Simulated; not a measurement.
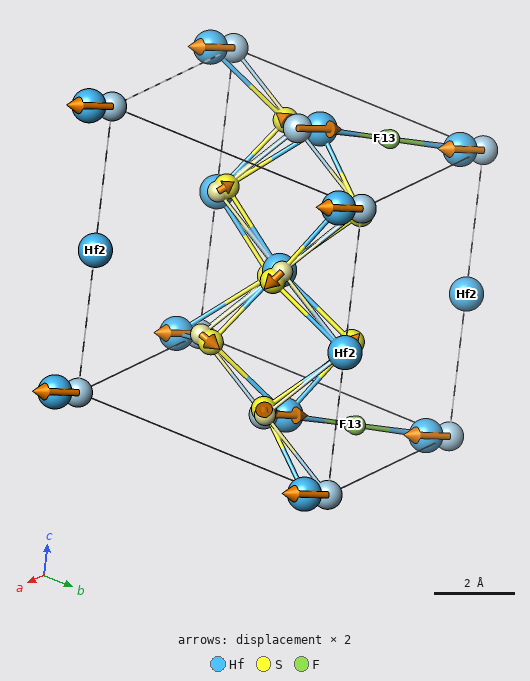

This is a relaxation of a defect cell of composition Hf4S8F (cell charge −1). The starting structure is drawn faded, the final one solid; orange arrows show the displacements, magnified 2 times.

The picture is a ball-and-stick view of the cell of the calculation, seen slightly off an axis.

Case: F interstitial, charge -1, atoms relaxed.

All numbers below come from DFT PBE+D3(BJ), scalar-relativistic, plane waves, PAW.

Input file:
```yaml
crystal:
  lattice:
    - [1.802931428, -3.1227688359, 5.7703877395]
    - [1.802931428, -3.1227688359, -5.7703877395]
    - [3.6058628561, 6.2455376718, 0.0]
  atoms:
    - { symbol: Hf, position: [0.5, 0.5, 0.5] }
    - { symbol: Hf, position: [0.0, 1.0, 0.5] }
    - { symbol: Hf, position: [0.5, 0.5, 0.0] }
    - { symbol: Hf, position: [0.0, 1.0, 0.0] }
    - { symbol: S, position: [0.0404696602, 0.2928636731, 0.3333333333] }
    - { symbol: S, position: [0.5404696602, 0.7928636731, 0.3333333333] }
    - { symbol: S, position: [0.0404696602, 0.2928636731, 0.8333333333] }
    - { symbol: S, position: [0.5404696602, 0.7928636731, 0.8333333333] }
    - { symbol: S, position: [0.4595303398, 0.2071363269, 0.1666666667] }
    - { symbol: S, position: [0.9595303398, 0.7071363269, 0.1666666667] }
    - { symbol: S, position: [0.4595303398, 0.2071363269, 0.6666666667] }
    - { symbol: S, position: [0.9595303398, 0.7071363269, 0.6666666667] }
    - { symbol: F, position: [0.2412850944, 0.7280577762, -0.0056860461] }
total_charge: -1
basis:
  ecutwfc: 420
  xc_grid: 2
kpoints:
  mp_grid: { grid: [3, 3, 3], shift: [0.0, 0.0, 0.0] }
hamiltonian:
  xc: pbe
  dispersion: d3bj
scf:
  occupations: { method: gaussian, width: 0.02 }
output:
  forces: true
  stress: false
  eigenvalues: true
  write_density: true
  write_potential: true
  elf: true
  volumetric_format: npy
relax:
  adjacent_minimum: "off"
  f_tol: 0.02
  max_steps: 60
```

Command:
```bash
dft run input.yaml --threads 4 --pin off --max-ram 10240MiB --backend cpu --events-out ev --progress --plain --runs-dir out
```

**Describe the change and its energy.**

Over 7 geometry steps the energy falls by 1.929 eV per cell of the calculation. Largest force component: 0.92 eV/Å at the start, 0.0074 eV/Å at the end. The atom that moves furthest is Hf4 (0.69 Å along [1 −1 0]). By element the largest moves are Hf 0.69 Å, S 0.35 Å, F 0.11 Å. The cell stays as it was. Near-neighbour distances that change, for instance: Hf4–F13 2.963 → 2.206 Å, Hf3–F13 2.811 → 2.206 Å, Hf3–S11 2.541 → 2.771 Å, Hf3–S10 2.541 → 2.671 Å. Bond angles that change, for instance: S7–Hf4–S10 180.0° → 146.5°, S9–Hf4–S10 90.4° → 118.5°, S5–Hf4–S12 180.0° → 156.9°.

Limits of the set-up: the periodic images lie only 6.8 Å apart, so the values are limited by the cell's size; the cell is charged, on a uniform background, and energies carry no finite-size correction.

The PBE+D3(BJ) relaxation behind this (13 atoms in its input) took 98 s of wall time on 4 threads of Arm Neoverse V2, with a peak memory of 0.98 GiB. The host was shared, and the program was a development build.
